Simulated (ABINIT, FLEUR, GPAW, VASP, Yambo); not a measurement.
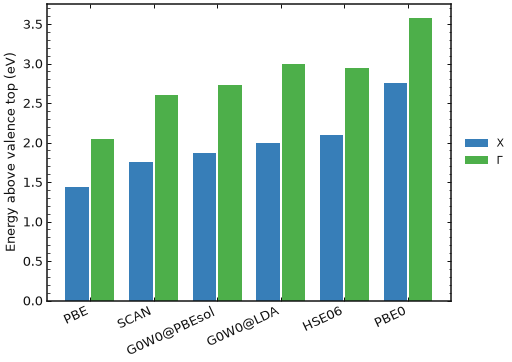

Lowest conduction level at each named k point, counted from the valence-band top at Γ, by several methods on one cell of zincblende AlAs, space group F-43m (No. 216), 2 atoms in the primitive cell; cubic a = 5.661 Å. All runs are without spin-orbit coupling and carry no moments.

Q: How do the methods rank at X?

A: From low to high: PBE 1.44, SCAN 1.75, G0W0@PBEsol 1.87, G0W0@LDA 1.99, HSE06 2.10, PBE0 2.75 eV. Too close to rank are SCAN against G0W0@PBEsol (different programs, potentials, meshes and cutoffs), G0W0@PBEsol against G0W0@LDA (different programs, potentials, cutoffs and GW settings) and G0W0@LDA against HSE06 (different programs, potentials, meshes and cutoffs).

Q: Do the methods agree on which of these conduction levels is lowest?

A: Yes: all put it at X.

| method | program | X (eV) | Γ (eV) |
| --- | --- | --- | --- |
| PBE | ABINIT | 1.44 | 2.04 |
| SCAN | FLEUR | 1.75 | 2.60 |
| G0W0@PBEsol | Yambo | 1.87 | 2.73 |
| G0W0@LDA | GPAW | 1.99 | 3.00 |
| HSE06 | VASP | 2.10 | 2.95 |
| PBE0 | VASP | 2.75 | 3.58 |

Settings. PBE: JTH PAW PBE v2.0, 10×10×10 k mesh, 544 eV cutoff, Fermi-Dirac smearing of 0.05 eV (ABINIT). SCAN: all-electron, 8×8×8 k mesh, Fermi-Dirac smearing of 0.05 eV (FLEUR MaX-R8.1 (later development tree)). G0W0@PBEsol: PBEsol, PseudoDojo 0.4 SR PBEsol stringent, 4×4×4 k mesh, 1415 eV cutoff, fixed occupations (Yambo 5.3.0), G0W0 with frequency dependence of W plasmon pole, bands in the response 133, bands in the self-energy 133, cutoff of the response matrix 18 Ry and cutoff of exchange and Vxc 104 Ry. G0W0@LDA: LDA, the program's PAW data sets (release 1.2.1) made for this functional, 4×4×4 k mesh, 450 eV cutoff, Fermi-Dirac smearing of 0.001 eV (GPAW 26.7.0), G0W0 with response cutoff 250 eV, frequency model plasmon pole and response bands 407, extrapolated in the response cutoff. HSE06: VASP PAW PBE potentials, release 64 (As, Al), 6×6×6 k mesh, 520 eV cutoff, Gaussian smearing of 0.02 eV (VASP 6.6.1). PBE0: VASP PAW PBE potentials, release 64 (As, Al), 6×6×6 k mesh, 520 eV cutoff, Gaussian smearing of 0.02 eV (VASP).

These are six of the 37 methods that were run on this cell. Runs that lie over 0.07 eV from the median of the programs for their method weren't drawn. The runs come from different programs and meshes, which adds differences of its own. Spin-orbit coupling is left out, which matters for As. LDA, GGA and most meta-GGA functionals understate gaps. G0W0@PBEsol and G0W0@LDA: the k mesh is coarse, so the values aren't converged. HSE06 and PBE0: the PAW data sets were made with another functional. HSE06 and PBE0: the k mesh is thin for exact exchange. SCAN: the meta-GGA is that of a development version, with a GGA for the radial functions and cores and without core tails. G0W0@LDA: the quasiparticle gap is taken among the few k points that were corrected. G0W0@LDA: the long-wavelength limit can be off by a per cent or two. The GW runs differ in bands or cutoffs. The GW values that aren't extrapolated fall short of the basis limit.

Wall times with 2 atoms in the input: GPAW, 28 min on one thread. Time covers all that its run computed. The hosts were shared with other jobs, which can slow a run.
